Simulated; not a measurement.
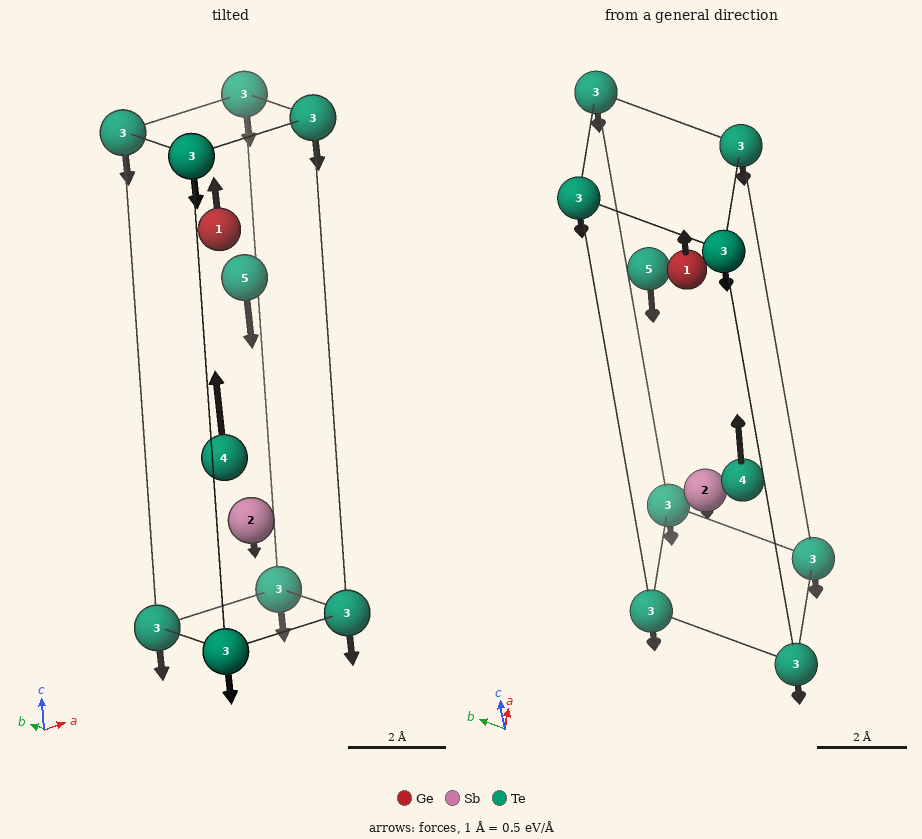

Crystal structure, spheres-only style, seen slightly off an axis and from a general direction. Thin lines show the cell (the run's own, in a reduced setting), with boundary atoms drawn in all their periodic places. The arrows are the computed forces on the atoms.

System: GeSbTe3. Calculation details: unnamed code, DFT PBE, scalar-relativistic, plane waves, PAW; an energy cutoff of 420 eV, k-points about 0.15 Å⁻¹ apart, Gaussian smearing of 0.15 eV, no spin polarisation.

### Has this structure been optimised to equilibrium?

No. The atoms still feel forces of up to about 0.7 eV/Å, far above a usual threshold of 0.01 to 0.03 eV/Å.

### Which atom carries the strongest force?

Te4, about 0.7 eV/Å.

The structure was taken from a structure listed in the Materials Project. The cell was then strained or its atoms displaced on purpose. It was run through an electronic-structure code as a DFT input.

The PBE single point behind this (5 atoms in its input) took 23 s of wall time on 2 threads of Intel Xeon 6975P-C (Granite Rapids), with a peak memory of 1.1 GiB. The host was shared with other jobs. The program was a development build.
